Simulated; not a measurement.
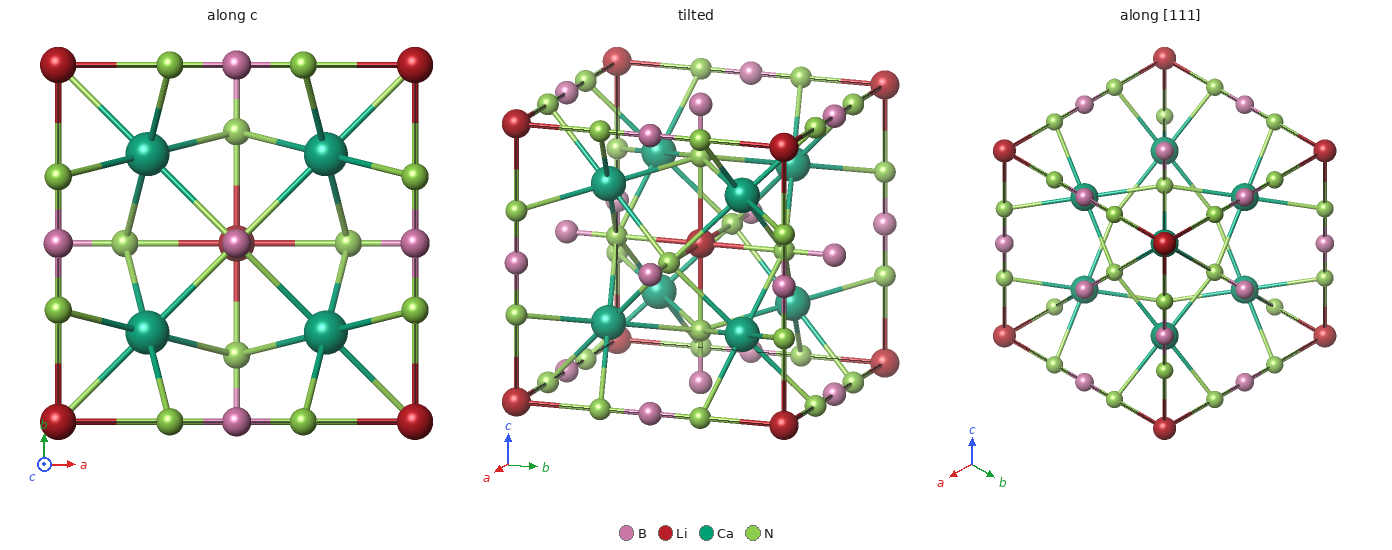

Figure: ball-and-stick view along the c axis, slightly off an axis and along [111]. The conventional unit cell is outlined; an atom on or near a face, edge or corner is repeated at each equivalent position.

Cell dimensions are a = 7.150 Å, b = 7.150 Å, c = 7.150 Å, α = 90.00°, β = 90.00°, γ = 90.00°.

**Find the formula by counting the atoms in the cell.**

LiCa$_{4}$B$_{3}$N$_{6}$. The cell holds 2 Li, 8 Ca, 6 B, 12 N, counting shared atoms by their share.

**What lies around Li?**

Six N in an octahedral arrangement at about 2.2 Å.

**Describe the connectivity.**

With all bonds counted the structure is a three-dimensional framework. Leaving out the bonds to Ca and Li, what remains is separate BN2 groups.

About the cell: it is a structure as deposited in the Crystallography Open Database, scaled to 101.5 % of the listed volume, and it is unrelaxed. It went into a calculation with the program.

Run time: the run behind this (14 atoms in its input) needed 1.9 min (wall time) on one thread (processor not recorded). The program was a development build.
